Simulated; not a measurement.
Cell and atoms:

```
CELL_PARAMETERS angstrom
3.39691 0.00000 0.00000
-1.69845 2.94181 0.00000
0.00000 0.00000 5.09689
ATOMIC_POSITIONS crystal
Al 0.00000 0.00000 0.99926
Ga 0.66667 0.33333 0.49717
N 0.66667 0.33333 0.11180
N 0.00000 0.00000 0.62816
```

### Characterise the structure given above.

Its composition is AlGaN2. It is primitive hexagonal, space group P3m1 (No. 156). The cell has 4 atoms, namely 1 Al, 1 Ga, 2 N. Around each Al lie four N in a distorted tetrahedral arrangement at 1.89 to 2.04 Å. The neighbours of Ga are four N in a tetrahedral arrangement at 1.96 to 2.07 Å. N takes two kinds of site: 1c with three Al and one Ga in a tetrahedral arrangement (2.04 Å to Al, 1.96 Å to Ga); 1a with three Ga and one Al in a distorted tetrahedral arrangement (2.07 Å to Ga, 1.89 Å to Al). The bonds build a three-dimensional framework.

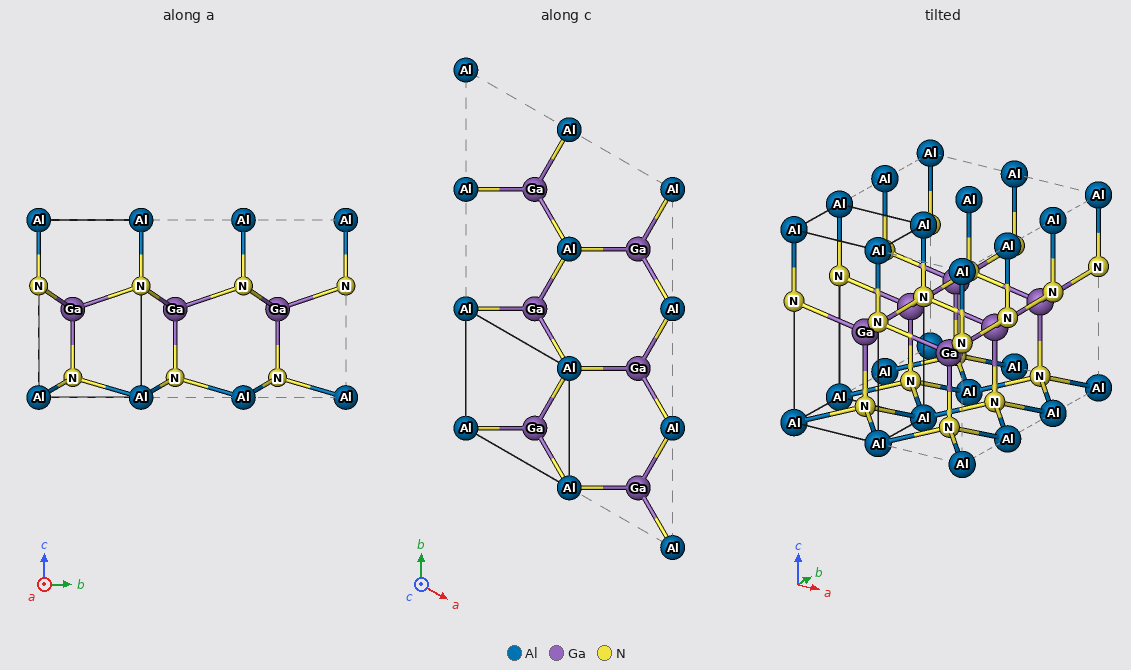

The figure gives a ball-and-stick picture of the atoms, viewed along the a axis, along the c axis and slightly off an axis. The solid frame is a single conventional unit cell within a 2×3×1 block.

The model was built from a structure listed in the Materials Project. The cell was then strained or its atoms displaced on purpose. It was run through an electronic-structure code as a DFT input.

At this level of theory the run's own cell isn't at rest (stretched, at -22 GPa), so its distances can differ from those at equilibrium, the more so the softer the solid.

Time and hardware: the r2SCAN single point behind this (4 atoms in its input) took 16 s (wall time) on one thread of Intel Xeon at 2.7 GHz, with a peak memory of 0.54 GiB. The command was `dft run input.yaml --threads 1 --pin off --max-ram 2560MiB --backend cpu --events-out ev --progress --plain --runs-dir out`. The host was shared, and the program was a development build.
